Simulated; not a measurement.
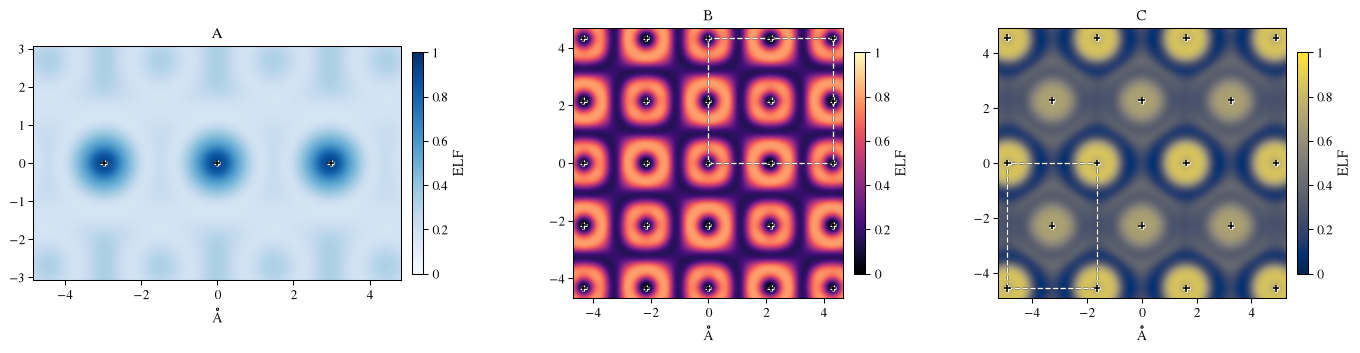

The ELF of 3 systems, each on a plane through atoms (crosses mark nuclei in the plane).

These are results of DFT, PBEsol, PAW with the program's default frozen-core files, scalar-relativistic, not measurements.

System 1: NbN, the (001) plane of the conventional cell. Space group Fm-3m; computed pressure about 13 GPa in this cell.

```xyz
8
Lattice="4.3297 0.0000 0.0000 0.0000 4.3297 0.0000 0.0000 0.0000 4.3297" Properties=species:S:1:pos:R:3 pbc="T T T"
Nb    2.1648    0.0000    0.0000
Nb    0.0000    2.1648    0.0000
Nb    0.0000    0.0000    2.1648
Nb    2.1648    2.1648    2.1648
N     0.0000    0.0000    0.0000
N     2.1648    2.1648    0.0000
N     2.1648    0.0000    2.1648
N     0.0000    2.1648    2.1648
```

System 2: Cd, the (100) plane of the conventional cell. Space group P6₃/mmc; changed on purpose from its base cell (zz strain of -3 %, PAW files).

```yaml
crystal:
  lattice:
    - [2.97887, 0.00000, 0.00000]
    - [-1.48944, 2.57978, 0.00000]
    - [0.00000, 0.00000, 5.44912]
  atoms:
    - { symbol: Cd, position: [0.33333, 0.66667, 0.25000] }
    - { symbol: Cd, position: [0.66667, 0.33333, 0.75000] }
```

System 3: HfPt, the (11̄0) plane of the conventional cell. Space group P4/mmm; changed on purpose from its base cell (zz strain of +1 %, PAW files); computed pressure about 11 GPa in this cell.

```yaml
crystal:
  lattice:
    - [3.23000, 0.00000, 0.00000]
    - [0.00000, 3.23000, 0.00000]
    - [0.00000, 0.00000, 3.26230]
  atoms:
    - { symbol: Hf, position: [0.00000, 0.00000, 0.00000] }
    - { symbol: Pt, position: [0.50000, 0.50000, 0.50000] }
```

> Match each panel to its system.

Panel A is system 2, Cd: the plane holds Cd. Cd–Cd (2.98 Å): the ELF is about 0.25 at the midpoint; no localised pair shows between them. Panel B is system 1, NbN: the plane holds Nb and N. Nb–N (2.16 Å): the ELF peaks at about 0.80 in the valence shell of N, 0.6 Å from its nucleus, and drops to about 0.15 between the two atoms; no shared electron pair shows on this line. Panel C is system 3, HfPt: the plane holds Hf and Pt. Hf–Pt (2.81 Å): the ELF is about 0.30 at the midpoint: no shared electron pair shows on this line.

Time and hardware: 3 timed runs behind this (inputs of 2 atoms) needed 2.5 to 5.5 s of wall time each, on one thread of Intel Xeon 6975P-C (Granite Rapids). Launch command: `dft run input.yaml --threads 1 --pin off --max-ram 3072MiB --backend cpu --events-out ev --progress --plain --runs-dir out`. The hosts were shared with other jobs. The program was a development build.
